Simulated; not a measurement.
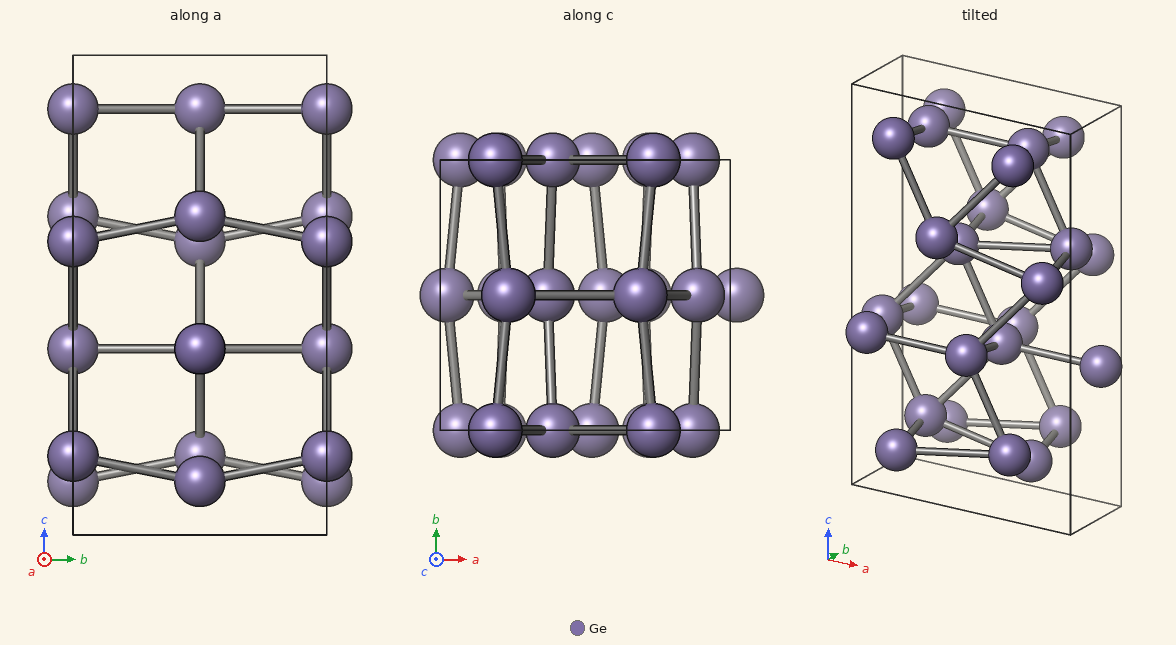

The image is a ball-and-stick drawing of a crystal, viewed along the a axis, along the c axis and slightly off an axis. The conventional unit cell is outlined; an atom on or near a face, edge or corner is repeated at each equivalent position.

Pairs joined by sticks: Ge–Ge up to 2.90 Å (cut-off distances).

> What is the number of atoms per cell?

16 (germanium), counting shared atoms by their share.

> What are the crystal system and the lattice centring?

Base-centred monoclinic.

> Space group?

Cm (No. 8).

Starting structure: a structure listed in the Materials Project. The cell was then strained or its atoms displaced on purpose. A calculation with the program used it as input.

At this level of theory the run's own cell isn't at rest (force components up to 2.9 eV/Å), so its distances can differ from those at equilibrium, the more so the softer the solid.

The PBEsol single point behind this (8 atoms in its input) took 2 min of wall time on 2 threads of Arm Neoverse V2, with a peak memory of 1.4 GiB. The host was shared with other jobs. The program was a development build.
